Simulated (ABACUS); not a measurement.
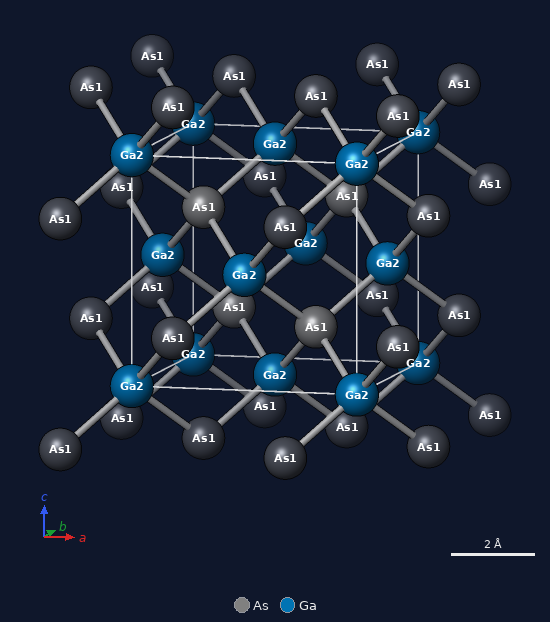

*The structure (ball-and-stick view of the cell 4 times as large as that of the calculation, set on its symmetry axes, seen slightly off an axis; neighbours outside the cell are drawn fainter; atoms are numbered from 1 in the order of the input).*

Near neighbours in the crystal (not all of them lie inside the picture): As has 4 Ga at 2.45 Å; Ga has 4 As at 2.45 Å.

# Electronic-structure run of GaAs (part 1 of 2)

GaAs (F-43m, 2 atoms in the cell), computed with Kohn-Sham DFT of a periodic cell, SOGGA, GBRV ultrasoft 1.5 PBE, no spin polarisation (ABACUS 3.10.1).

The structure derives from an entry of the Crystallography Open Database. It belongs to a series of runs on one base structure; here: bands on the converged density.

**Log**
```
ABACUS v3.10.1

               Atomic-orbital Based Ab-initio Computation at UStc

 ------------------------------------------------------------------------------------

 READING GENERAL INFORMATION
                           global_out_dir = OUT.GaAs/
                           global_in_card = INPUT
                               pseudo_dir = ./
                              orbital_dir =
                                    DSIZE = 4
                                    GSIZE = 1

 READING UNITCELL INFORMATION
                                    ntype = 2
                  lattice constant (Bohr) = 1.88973
              lattice constant (Angstrom) = 1

 READING ATOM TYPE 1
                               atom label = As
                      L=0, number of zeta = 1
                      L=1, number of zeta = 1
                      L=2, number of zeta = 1
             number of atom for this type = 1

 READING ATOM TYPE 2
                               atom label = Ga
                      L=0, number of zeta = 1
                      L=1, number of zeta = 1
                      L=2, number of zeta = 1
             number of atom for this type = 1

                        TOTAL ATOM NUMBER = 2
DIRECT COORDINATES
    atom                   x                   y                   z     mag                  vx                  vy                  vz
taud_As1            0.2500000000        0.2500000000        0.2500000000  0.0000        0.0000000000        0.0000000000        0.0000000000
taud_Ga1            0.0000000000        0.0000000000        0.0000000000  0.0000        0.0000000000        0.0000000000        0.0000000000

                          Volume (Bohr^3) = 304.884
                             Volume (A^3) = 45.1791

 Lattice vectors: (Cartesian coordinate: in unit of a_0)
                   +0            +2.82685            +2.82685
             +2.82685                  +0            +2.82685
             +2.82685            +2.82685                  +0
 Reciprocal vectors: (Cartesian coordinate: in unit of 2 pi/a_0)
            -0.176875           +0.176875           +0.176875
            +0.176875           -0.176875           +0.176875
            +0.176875           +0.176875           -0.176875
 The esolver type has been set to : ksdft_pw

                PAO radial cut off (Bohr) = 10

 Read in pseudopotential file is as_pbe_v1.uspp.F.UPF
                     pseudopotential type = US
          exchange-correlation functional = PBE
                 nonlocal core correction = 1
                        valence electrons = 5
                                     lmax = 2
                           number of zeta = 2
                     number of projectors = 6
                           L of projector = 0
                           L of projector = 0
                           L of projector = 1
                           L of projector = 1
                           L of projector = 2
                           L of projector = 2
 XC functional updated to : GGA_X_SOGGA+GGA_C_PBE
          exchange-correlation functional = GGA_X_SOGGA+GGA_C_PBE
                PAO radial cut off (Bohr) = 10

 Read in pseudopotential file is ga_pbe_v1.4.uspp.F.UPF
                     pseudopotential type = US
          exchange-correlation functional = PBE
                 nonlocal core correction = 1
                        valence electrons = 19
                                     lmax = 2
                           number of zeta = 4
                     number of projectors = 6
                           L of projector = 0
                           L of projector = 0
                           L of projector = 1
                           L of projector = 1
                           L of projector = 2
                           L of projector = 2
 XC functional updated to : GGA_X_SOGGA+GGA_C_PBE
          exchange-correlation functional = GGA_X_SOGGA+GGA_C_PBE
     initial pseudo atomic orbital number = 16

 SETUP THE ELECTRONS NUMBER
            electron number of element As = 5
      total electron number of element As = 5
            electron number of element Ga = 19
      total electron number of element Ga = 19
            AUTOSET number of electrons:  = 24
                           occupied bands = 12
                                   NBANDS = 22
                                   NLOCAL = 18

%%%%%%%%%%%%%%%%%%%%%%%%%%%%%%%%%%%%%%%%%%%%%%%%%%%%%%%%%%%%%%%%%%%%%%%%%%%%%%%%%%%%%%%%%%%%%%%%%%%%%%%%%%
 Warning: the number of valence electrons in pseudopotential > 3 for Ga: [Ar] 3d10 4s2 4p1
 Pseudopotentials with additional electrons can yield (more) accurate outcomes, but may be less efficient.
 If you're confident that your chosen pseudopotential is appropriate, you can safely ignore this warning.
%%%%%%%%%%%%%%%%%%%%%%%%%%%%%%%%%%%%%%%%%%%%%%%%%%%%%%%%%%%%%%%%%%%%%%%%%%%%%%%%%%%%%%%%%%%%%%%%%%%%%%%%%%

 SETUP THE PLANE WAVE BASIS
 energy cutoff for charge/potential (unit:Ry) = 160
            fft grid for charge/potential = [ 32, 32, 32 ]
                        fft grid division = [ 1, 1, 1 ]
        big fft grid for charge/potential = [ 45, 45, 45 ]
                                     nbxx = 91125
                                     nrxx = 32768

 SETUP PLANE WAVES FOR CHARGE/POTENTIAL
                    number of plane waves = 10417
                         number of sticks = 637

 PARALLEL PW FOR CHARGE/POTENTIAL
     PROC   COLUMNS(POT)             PW
        1            637          10417
 --------------- sum -------------------
        1            637          10417
                            number of |g| = 156
                                  max |g| = 14.391
                                  min |g| = 0

 energy cutoff for dense charge/potential (unit:Ry) = 320
      fft grid for dense charge/potential = [ 45, 45, 45 ]
                                     nrxx = 91125

 SETUP PLANE WAVES FOR dense CHARGE/POTENTIAL
                    number of plane waves = 29603
                         number of sticks = 1261

 PARALLEL PW FOR dense CHARGE/POTENTIAL
     PROC   COLUMNS(POT)             PW
        1           1261          29603
 --------------- sum -------------------
        1           1261          29603
                            number of |g| = 311
                                  max |g| = 28.8759
                                  min |g| = 0

----------- Double Check Mixing Parameters Begin ------------
mixing_type: broyden
mixing_beta: 0.7
mixing_gg0: 1
mixing_gg0_min: 0.1
mixing_ndim: 8
----------- Double Check Mixing Parameters End ------------

 SETUP K-POINTS
                                    nspin = 1
                                   nkstot = 102
K-POINTS DIRECT COORDINATES
 KPOINTS    DIRECT_X    DIRECT_Y    DIRECT_Z  WEIGHT
       1  0.00000000  0.00000000  0.00000000  1.0000
       2  0.05000000  0.00000000  0.05000000  1.0000
       3  0.10000000  0.00000000  0.10000000  1.0000
       4  0.15000000  0.00000000  0.15000000  1.0000
       5  0.20000000  0.00000000  0.20000000  1.0000
       6  0.25000000  0.00000000  0.25000000  1.0000
       7  0.30000000  0.00000000  0.30000000  1.0000
       8  0.35000000  0.00000000  0.35000000  1.0000
       9  0.40000000  0.00000000  0.40000000  1.0000
      10  0.45000000  0.00000000  0.45000000  1.0000
      11  0.50000000  0.00000000  0.50000000  1.0000
      12  0.50000000  0.02500000  0.52500000  1.0000
      13  0.50000000  0.05000000  0.55000000  1.0000
      14  0.50000000  0.07500000  0.57500000  1.0000
      15  0.50000000  0.10000000  0.60000000  1.0000
      16  0.50000000  0.12500000  0.62500000  1.0000
      17  0.50000000  0.15000000  0.65000000  1.0000
      18  0.50000000  0.17500000  0.67500000  1.0000
      19  0.50000000  0.20000000  0.70000000  1.0000
      20  0.50000000  0.22500000  0.72500000  1.0000
      21  0.50000000  0.25000000  0.75000000  1.0000
      22  0.48750000  0.26250000  0.75000000  1.0000
      23  0.47500000  0.27500000  0.75000000  1.0000
      24  0.46250000  0.28750000  0.75000000  1.0000
      25  0.45000000  0.30000000  0.75000000  1.0000
      26  0.43750000  0.31250000  0.75000000  1.0000
      27  0.42500000  0.32500000  0.75000000  1.0000
      28  0.41250000  0.33750000  0.75000000  1.0000
      29  0.40000000  0.35000000  0.75000000  1.0000
      30  0.38750000  0.36250000  0.75000000  1.0000
[... 72 further k points ...]

           k-point number in this process = 26
       minimum distributed K point number = 25

[... K-POINTS CARTESIAN COORDINATES: 26 rows ...]

[... K-POINTS DIRECT COORDINATES: 26 rows ...]

 SETUP PLANE WAVES FOR WAVE FUNCTIONS
     energy cutoff for wavefunc (unit:Ry) = 40
              fft grid for wave functions = [ 32, 32, 32 ]
                    number of plane waves = 1807
                         number of sticks = 199

 PARALLEL PW FOR WAVE FUNCTIONS
     PROC   COLUMNS(POT)             PW
        1            199           1807
 --------------- sum -------------------
        1            199           1807

 SETUP NONLOCAL PSEUDOPOTENTIALS IN PLANE WAVE BASIS
 As non-local projectors:
 projector 1 L=0
 projector 2 L=0
 projector 3 L=1
 projector 4 L=1
 projector 5 L=2
 projector 6 L=2
 Ga non-local projectors:
 projector 1 L=0
 projector 2 L=0
 projector 3 L=1
 projector 4 L=1
 projector 5 L=2
 projector 6 L=2
      TOTAL NUMBER OF NONLOCAL PROJECTORS = 36

 Init Non-Local PseudoPotential table :
 Init Non-Local-Pseudopotential done.

                                     npwx = 1316

 Make real space PAO into reciprocal space.
       max mesh points in Pseudopotential = 697
     dq(describe PAO in reciprocal space) = 0.01
                                    max q = 763

 number of pseudo atomic orbitals for As is 2
WARNING: norm of atomic wavefunction # 2 of atomic type As is 0.999959, renormalized

 number of pseudo atomic orbitals for Ga is 4
WARNING: norm of atomic wavefunction # 4 of atomic type Ga is 0.999965, renormalized

 -------------------------------------------
 NONSELF-CONSISTENT
 -------------------------------------------
                                 init_chg = file
 try to read charge from file
 Read in the charge density: OUT.GaAs//GaAs-CHARGE-DENSITY.restart
```

The ABACUS run behind this: 2 atoms in its input, one SCF iteration, on 4 MPI ranks of Intel Xeon 6975P-C (Granite Rapids). Launch command: `OMP_NUM_THREADS=1 mpirun -np 4 abacus > log`.
